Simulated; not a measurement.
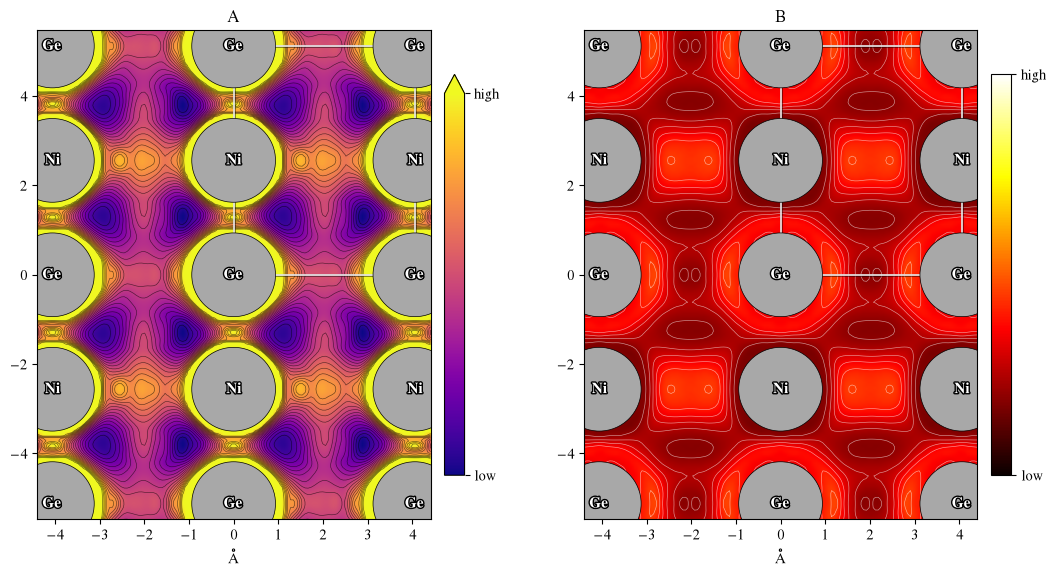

Ni₂Ge: 2 fields on the (010) plane of the conventional cell, with unlabelled colour scales. Grey discs cover the atomic cores.

Space group P6₃/mmc; a cell that goes back to a database of computed crystals (as listed there, or changed since), not necessarily the ambient phase; computed pressure about −3 GPa in this cell; the program warned that a starting moment wasn't kept; spin-polarised, but the moments vanished.

These are results of an electronic-structure code, Kohn-Sham DFT of a periodic cell, PBE, built-in PAW, not measurements.

> Which field does each panel show? The fields are: electron localisation function and valence pseudo-density.

Panel A: valence pseudo-density. Panel B: electron localisation function. From the grid: Ni–Ge (2.56 Å): the density is about 0.35 e/Å³ at the midpoint, with its minimum of 0.3 e/Å³ about 1.4 Å from Ni; the ELF is about 0.35 at the midpoint.

Time and hardware: the PBE single point behind this (6 atoms in its input) needed 40 s of wall time on 2 threads of Arm Neoverse N1, with a peak memory of 0.62 GiB. The host was shared, so the time is rough. The program was a development build.
